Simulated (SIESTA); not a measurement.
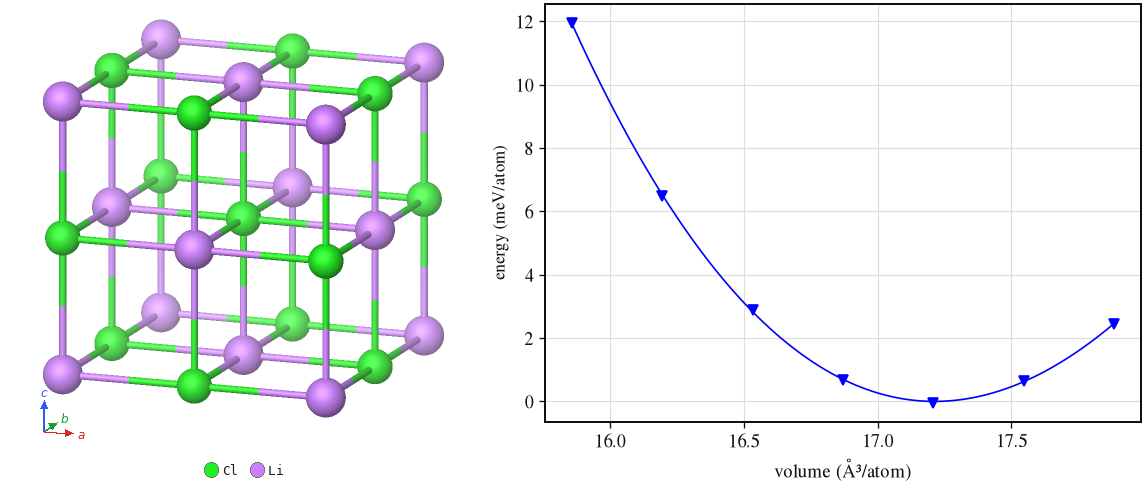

The plot gives the computed energy against volume for LiCl, space group Fm-3m (No. 225). The conventional cell is drawn beside the plot.

Structure:
```cif
data_structure
_symmetry_space_group_name_H-M 'P 1'
_symmetry_Int_Tables_number 1
_cell_length_a 3.6271
_cell_length_b 3.6271
_cell_length_c 3.6271
_cell_angle_alpha 60.000
_cell_angle_beta 60.000
_cell_angle_gamma 60.000
_cell_volume 33.74
loop_
_atom_site_label
_atom_site_type_symbol
_atom_site_fract_x
_atom_site_fract_y
_atom_site_fract_z
_atom_site_occupancy
Cl1 Cl 0.50000 0.50000 0.50000 1
Li1 Li 0.00000 0.00000 0.00000 1
```

Calculation (SIESTA 5.4.2): DFT in numerical atomic orbitals with pseudopotentials, no spin polarisation; energies at scaled volumes of the given cell, shape and fractions fixed, counted from the fit's minimum, third-order Birch-Murnaghan fit. Level: PBE.

| setting | value |
| --- | --- |
| k mesh | 9×9×9 |
| occupations | Fermi–Dirac |
| smearing width | 0.05 eV |
| potentials | PseudoDojo 0.4 standard, converted to PSML |
| program settings | basis DZP, mesh cutoff 800 Ry |

This calculation gives: equilibrium volume 17.21 Å³/atom and bulk modulus 31.9 GPa.

Now Li is replaced by Tl on all its sites, which gives TlCl in the same structure. The second calculation uses k mesh 7×7×7. What happens?

The equilibrium volume rises from 17.21 to 34.94 Å³/atom (+103 %) and the bulk modulus falls from 31.9 to 18.9 GPa (−41 %).

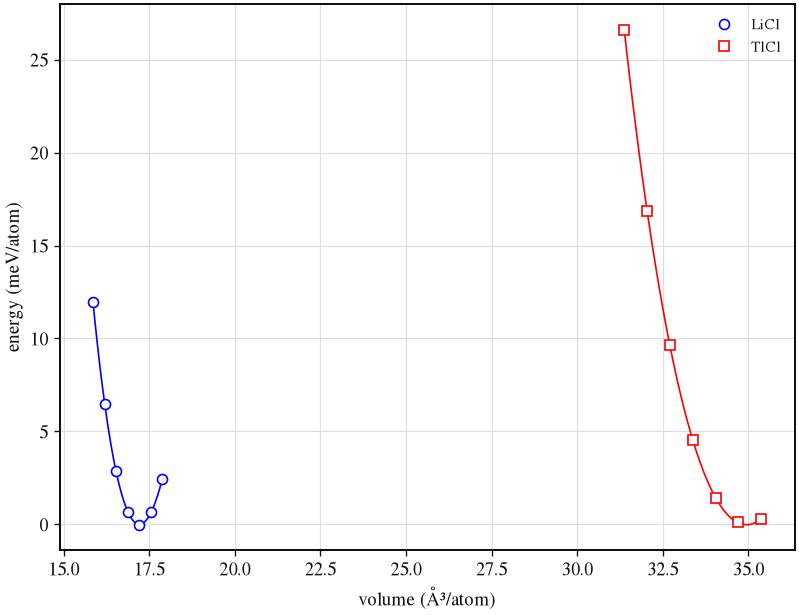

The two results together.

For LiCl, limits of the calculation: mulliken charges of long orbitals.

For TlCl, limits of the calculation: mulliken charges of long orbitals; spin-orbit coupling left out, heavy elements.

V0 and the bulk modulus come from third-order Birch–Murnaghan fits.

Of two timed runs behind this (PBE equation of state; inputs of 2 atoms), the shorter needed 5.2 min of wall time and the longer 11 min, on one thread of Arm Neoverse N1 or Intel Xeon Platinum 8259CL (Skylake/Cascade Lake). The hosts were shared with other jobs.
